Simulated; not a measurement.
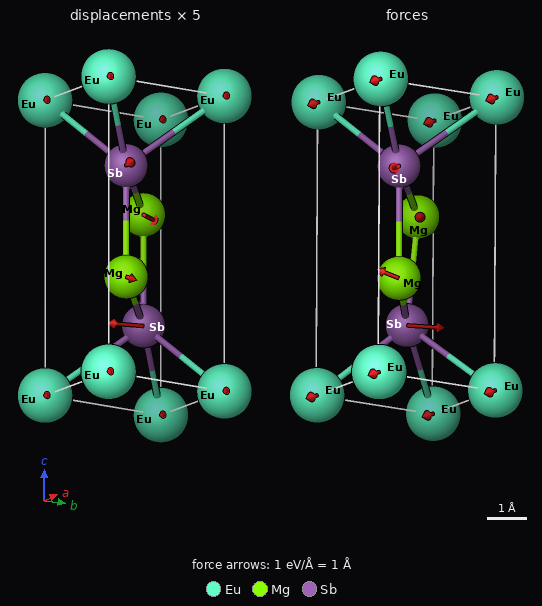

Left: crystalline EuMg₂Sb₂ (built on the EuMg2Sb2-type type), with red arrows for the displacements applied to it (without the part that the change of the cell carries along). Right: the displaced structure with the computed forces. Besides, the cell is strained by +1.0 % along [−1 3 1], −0.7 % along [3 1 1], −1.1 % along [3 3 −2] (volume −0.8 %). A ball-and-stick model of the cell of the calculation, seen from a free direction.

Computed with DFT PBE+U, scalar-relativistic, plane waves, PAW. Settings: plane-wave cutoff 420 eV; k-point mesh 6 × 6 × 4; occupations gaussian; smearing width 0.05 eV; U Eu 6.0 eV; collinear spin.

> Where do the forces point?

Atoms are displaced by up to 0.23 Å (root mean square over those that move 0.15 Å) relative to the cell: Eu 0.05 Å roughly along +b. No relaxation follows. The energy rises by 63.2 meV per atom. Pressure: 0.0 GPa before, 1.2 GPa after. The principal stresses (compression positive) are 2.5 GPa roughly along [2 1 0], 0.8 GPa along [1 −1 3], 0.2 GPa roughly along b. The largest force is 1.1 eV/Å, on a Sb atom. The forces mostly point back along the displacements (cosine −0.90). The absolute magnetisation stays at 7.21 μB per cell. The gap on the k-mesh: 0.52 eV before, 0.41 eV after. Among the bonded contacts that change: Mg–Sb 2.884 → 2.713 to 3.182 Å, Eu–Sb 3.365 → 3.159 to 3.514 Å, Mg–Sb 2.926 → 2.937 to 2.947 Å. The space group (tolerance 0.01 Å) goes from P-3m1 (No. 164) to P1 (No. 1).

Wall-clock times with 5 atoms in the input: PBE+U fixed-volume relaxation, 16 s; PBE+U single point, 42 s. They ran on 4 threads of Arm Neoverse V2. Launch command: `dft run input.yaml --threads 4 --pin off --max-ram 7168MiB --backend cpu --events-out ev --progress --plain --runs-dir out`. This isn't a like-for-like benchmark. The hosts were shared with other jobs. The program was a development build.
